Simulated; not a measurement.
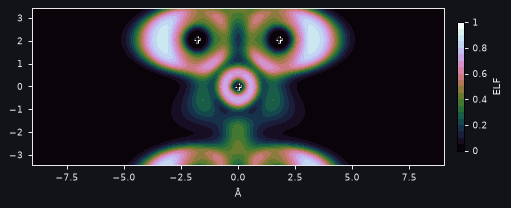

The electron localisation function on a plane through atoms (crosses mark nuclei in the plane).

Level of theory: Kohn-Sham DFT of a periodic cell, HSE06 form with a typed share of exact exchange, built-in PAW.

Candidates:
A. Ti$_{2}$C, a = 3.02 Å, b = 3.02 Å, c = 4.84 Å, α = 90.00°, β = 90.00°, γ = 120.00°. Space group P-3m1; a generated structure, not necessarily the stable one; not relaxed (largest force 0.5 eV/Å).
B. Te$_{2}$W, a = 3.56 Å, b = 3.56 Å, c = 17.38 Å, α = 90.00°, β = 90.00°, γ = 120.00°. Space group P-6m2; a structure from a database of computed crystals, not necessarily the ambient phase.

Q: Which candidate gave the map?

A: Candidate B: Te$_{2}$W on the (110) plane of the conventional cell, which holds W and Te. Te–W (2.73 Å): the ELF peaks at about 0.70 between the atoms.

Of two timed runs behind this, the shorter took 16 s of wall time and the longer 44 s, on 2 threads of AMD EPYC 7R13 (Zen 3) or Intel Xeon Platinum 8375C (Ice Lake), plus one NVIDIA H100 GPU for one of the runs. Shared hosts; development build.
